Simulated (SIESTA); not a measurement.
## A series of single points on Al₂Pt

System: Al₂Pt (3 atoms in the cell).
Method: Kohn-Sham DFT of a periodic cell, PBE, PseudoDojo 0.4 standard, converted to PSML, no spin polarisation (SIESTA 5.4.2).

The 7 runs differ only in the geometry, by an even scaling of the cell at fixed fractional positions. The structure derives from an entry of the Crystallography Open Database.

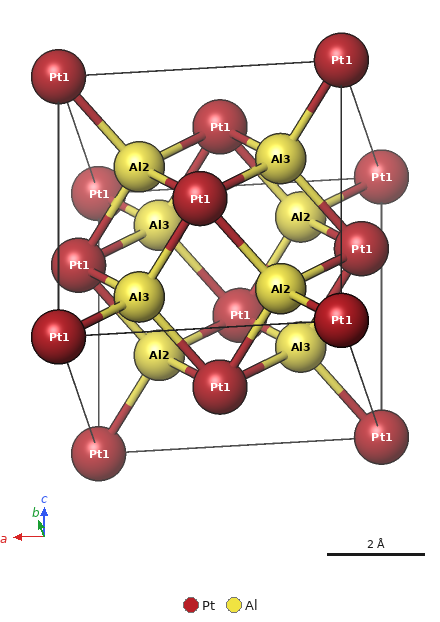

Figure 1. The structure of run 4 (ball-and-stick view of the cell 4 times as large as that of the calculation, set on its symmetry axes, seen at an oblique angle; atoms are numbered from 1 in the order of the input). An atom can appear more than once, as a periodic image.

**Input of run 4**
```
SystemName                      Al2Pt
SystemLabel                     Al2Pt
NumberOfSpecies                 2
NumberOfAtoms                   3
%block ChemicalSpeciesLabel
  1  78 Pt
  2  13 Al
%endblock ChemicalSpeciesLabel

LatticeConstant                 1.0 Ang
%block LatticeVectors
     0.0000000000     2.9550000000     2.9550000000
     2.9550000000     0.0000000000     2.9550000000
     2.9550000000     2.9550000000     0.0000000000
%endblock LatticeVectors
AtomicCoordinatesFormat         Fractional
%block AtomicCoordinatesAndAtomicSpecies
     0.0000000000     0.0000000000     0.0000000000  1  Pt
     0.7500000000     0.7500000000     0.7500000000  2  Al
     0.2500000000     0.2500000000     0.2500000000  2  Al
%endblock AtomicCoordinatesAndAtomicSpecies

%block kgrid.MonkhorstPack
    8   0   0  0.0
    0   8   0  0.0
    0   0   8  0.0
%endblock kgrid.MonkhorstPack
XC.Functional                   GGA
XC.Authors                      PBE
PAO.BasisSize                   DZP
PAO.EnergyShift                 0.003 Ry
Mesh.Cutoff                     800 Ry
OccupationFunction              FD
ElectronicTemperature           0.05 eV
MaxSCFIterations                120
SCF.MustConverge                false
SCF.Mixer.Method                Pulay
SCF.Mixer.Weight                0.25
SCF.Mixer.History               8
SCF.DM.Tolerance                5.0e-05
SCF.H.Tolerance                 1.0e-03 eV
WriteForces                     true
Charge.Mulliken                 end
Charge.Hirshfeld                end
Charge.Voronoi                  end
SaveRho                         true
SaveElectrostaticPotential      true
%block PAO.Basis
  Pt 5
  n=5 0 2
    2.732 0.000
  n=6 0 2
    7.326 0.000
  n=5 1 2
    3.260 0.000
  n=6 1 1
    7.326
  n=5 2 2
    5.692 0.000
%endblock PAO.Basis
```

Command:
```bash
siesta Al2Pt.fdf > Al2Pt.out 2>&1
```

Run 5 has the same physical settings and fractional positions; its lattice vectors (Å) are:
```
   0.000000    2.974570    2.974570
   2.974570    0.000000    2.974570
   2.974570    2.974570    0.000000
```

**Results, with one run withheld**

```tsv
run	volume per atom (Å³)	free energy per atom, from the lowest run given (meV)	pressure (GPa)
1	16.170	56.84	13.71
2	16.514	31.42	10.03
3	16.858	13.73	6.50
4	17.202	3.18	3.43
5	17.546	?	?
6	17.890	0.00	−1.73
7	18.234	6.08	−3.92
```

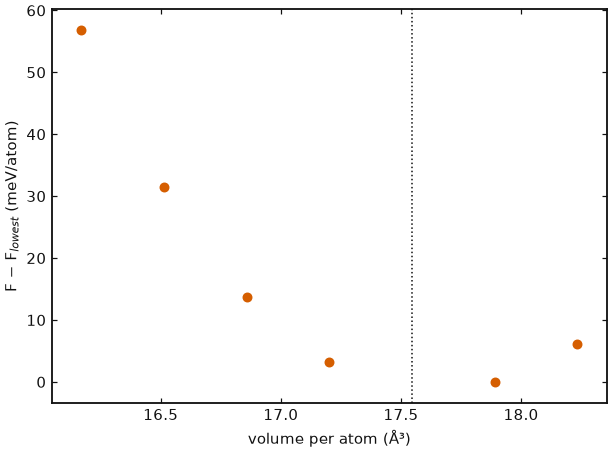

Figure 2. Free energy per atom of the runs given; the dotted line marks run 5.

What should run 5 give?

A cubic polynomial in V^(−2/3) (the Birch–Murnaghan form), fitted to the 6 runs given, misses them by at most 0.05 meV per atom. With x = V^(−2/3) − 0.15055 Å⁻², it reads F = 5.1346 + 4404.3 x + 7.502e+05 x² + 2.4503e+06 x³ (meV per atom). At run 5 it gives −1.19 meV per atom, and the run itself gives −1.18. The slope of the fit gives a pressure −dF/dV of 0.69 GPa there, and the run prints 0.71 GPa. The fit has its minimum at 17.640 Å³ per atom, where V d²F/dV² gives 128 GPa: the bulk modulus at this level, since symmetry fixes the shape and the positions.

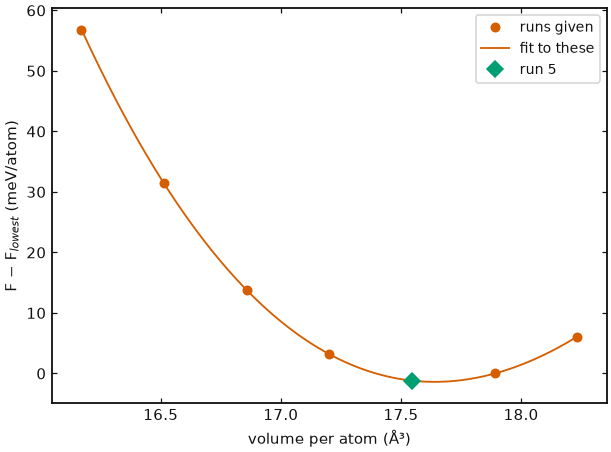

Figure 3. The fit and the withheld run.

**Some lines of the output (run 5)**
```
[...]
outcell: Cell volume (Ang**3)        :     52.6384
stepf: Fermi-Dirac step function
siesta: Etot    =     -3674.598683
siesta: FreeEng =     -3674.615768
        iscf     Eharris(eV)        E_KS(eV)     FreeEng(eV)     dDmax    Ef(eV) dHmax(eV)
siesta: E_KS(eV) =            -3681.7575
siesta: E_KS - E_eggbox =     -3681.7575
siesta: Etot    =     -3681.757494
siesta: FreeEng =     -3681.770079
siesta:         Fermi =      -5.193884
siesta: Cell volume =         52.638393 Ang**3
    Orbital volume contribution        =           4.645738 eV
```

Notes: Points of doubt noted for this run: mulliken charges mean little with such far-reaching orbitals. Spin–orbit coupling is left out, which matters for Pt. With a small basis of atomic orbitals these values can differ much from converged plane-wave results.

Timing: 7 timed runs behind this (PBE single point; inputs of 3 atoms) took 2.2 to 2.4 min of wall time each (median 2.3 min), on one thread of Arm Neoverse V1. The hosts were shared with other jobs, which can slow a run.
